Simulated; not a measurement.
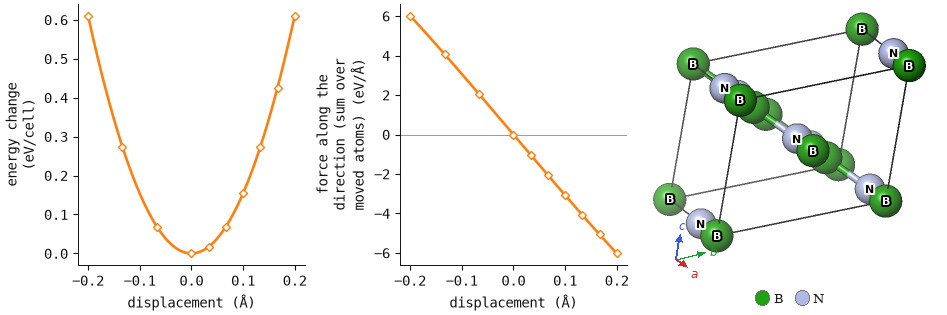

Plotted: energy change and force along the direction (sum over moved atoms) against displacement for BN, space group Fmm2 (No. 42). The cell is drawn beside the plot.

The given structure:
```xyz
8
Lattice="0.0000 0.0000 4.3377 2.5077 3.3395 2.1688 -2.5077 3.3395 2.1688" Properties=species:S:1:pos:R:3 pbc="T T T"
B     1.2538    3.3395    4.3381
B    -1.2538    3.3395    4.3381
B     0.0000    3.3395    2.1693
B     2.5077    3.3395    2.1693
N     1.2538    3.3395    2.8915
N    -1.2538    3.3395    2.8915
N     0.0000    3.3395    5.0603
N     0.0000    0.0000    2.8915
```

Computed with an electronic-structure code: one atom of a crystal moved along a line, all else fixed, by plane-wave density functional theory with PAW datasets, free energies less that of the undisturbed cell; scalar-relativistic. Level: PBE with D3(BJ), no spin polarisation.

- wave cutoff: 420 eV
- k mesh: 6×6×6
- occupations: Gaussian
- smearing width: 0.05 eV
- k shift: (0, 0, 0) (mesh steps)
- start: relaxed
- moved atom: 5
- direction: (0.7071, 0.7071, 0) (Cartesian unit vector)

The points at displacement −0.1333, 0.0667 and 0.2 follow from computed ones by symmetry.

Q: Is the starting structure at a minimum along this coordinate?

A: Yes: the energy rises on both sides of the starting structure, which is therefore a minimum along this path.

Q: What does the force along the direction (sum over moved atoms) do across the range?

A: It falls from 6.0 eV/Å at displacement −0.2000 Å to −6.0 eV/Å at 0.2000 Å, and changes sign near 0.000 Å.

The computed values:

```json
{"displacement (Å)": "-0.2000", "energy change (eV/cell)": "0.6108", "force along the direction (sum over moved atoms) (eV/Å)": "6.0"}
{"displacement (Å)": "-0.1333", "energy change (eV/cell)": "0.2733", "force along the direction (sum over moved atoms) (eV/Å)": "4.1"}
{"displacement (Å)": "-0.0667", "energy change (eV/cell)": "0.0687", "force along the direction (sum over moved atoms) (eV/Å)": "2.1"}
{"displacement (Å)": "0.0000", "energy change (eV/cell)": "0.0000", "force along the direction (sum over moved atoms) (eV/Å)": "0.0"}
{"displacement (Å)": "0.0333", "energy change (eV/cell)": "0.0171", "force along the direction (sum over moved atoms) (eV/Å)": "-1.0"}
{"displacement (Å)": "0.0667", "energy change (eV/cell)": "0.0687", "force along the direction (sum over moved atoms) (eV/Å)": "-2.1"}
{"displacement (Å)": "0.1000", "energy change (eV/cell)": "0.1542", "force along the direction (sum over moved atoms) (eV/Å)": "-3.1"}
{"displacement (Å)": "0.1333", "energy change (eV/cell)": "0.2733", "force along the direction (sum over moved atoms) (eV/Å)": "-4.1"}
{"displacement (Å)": "0.1667", "energy change (eV/cell)": "0.4261", "force along the direction (sum over moved atoms) (eV/Å)": "-5.1"}
{"displacement (Å)": "0.2000", "energy change (eV/cell)": "0.6108", "force along the direction (sum over moved atoms) (eV/Å)": "-6.0"}
```

Cost: 7 of the runs behind this (PBE+D3(BJ) single point; inputs of 8 atoms) took 10 to 18 s of wall time each (median 15 s), on one thread of Intel Xeon Platinum 8259CL (Skylake/Cascade Lake). Launch command: `dft run input.yaml --threads 1 --pin off --max-ram 2560MiB --backend cpu --events-out ev --progress --plain --runs-dir out`. The hosts were shared, and the program was a development build.
